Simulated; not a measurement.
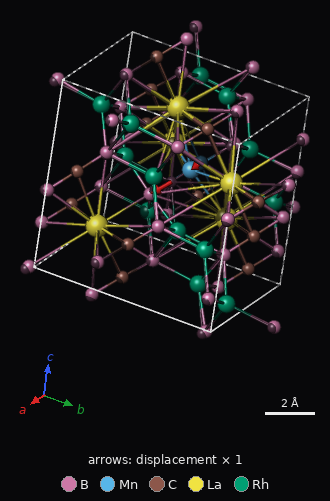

This is a relaxation of a defect cell of composition La₅MnB₁₀Rh₁₀C₄. The starting structure is drawn faded, the final one solid; red arrows show the displacements, at their true length.

Style: ball-and-stick. Shown: the cell of the calculation (origin shifted), slightly off an axis.

Atoms near the defect were shaken at random by about 0.03 Å in each direction, so part of the fall in energy undoes that.

Level of theory: DFT PBEsol, scalar-relativistic, plane waves, PAW. (plane-wave cutoff 420 eV; k-point mesh 4 × 4 × 4; occupations gaussian; smearing width 0.05 eV; mesh shifted by (0.5, 0.5, 0.5); collinear spin; atoms relaxed in a fixed cell; force threshold 0.03 eV/Å; at most 40 steps)

Question: What happened in the run?

Answer: After 14 accepted moves (15 points after the start) the energy has fallen by 5.965 eV per cell of the calculation. The largest force component goes from 14 to 0.022 eV/Å. 1 step only repeated the SCF at the same geometry. The atom that moves furthest is a B atom (1.04 Å along [0 −1 −1]). By element the largest moves are B 1.04 Å, Mn 0.51 Å, La 0.14 Å, Rh 0.09 Å, C 0.07 Å. The lattice vectors keep their values. Some distances before and after: B–La 3.628 → 2.656 Å, B–La 3.075 → 3.858 Å, B–La 3.108 → 3.858 Å, B–La 3.147 → 3.858 Å. Among the angles between lasting bonds that change: Rh–B–Rh 122.2° → 177.1°, Mn–B–Rh 121.6° → 88.5°, B–Rh–B 121.8° → 152.5°. The run took 43 min on 8 threads of Arm Neoverse V1, with other jobs on the host, peak memory 5.1 GiB.

Limits of the set-up: the periodic images lie only 8.0 Å apart, so the values are limited by the cell's size.
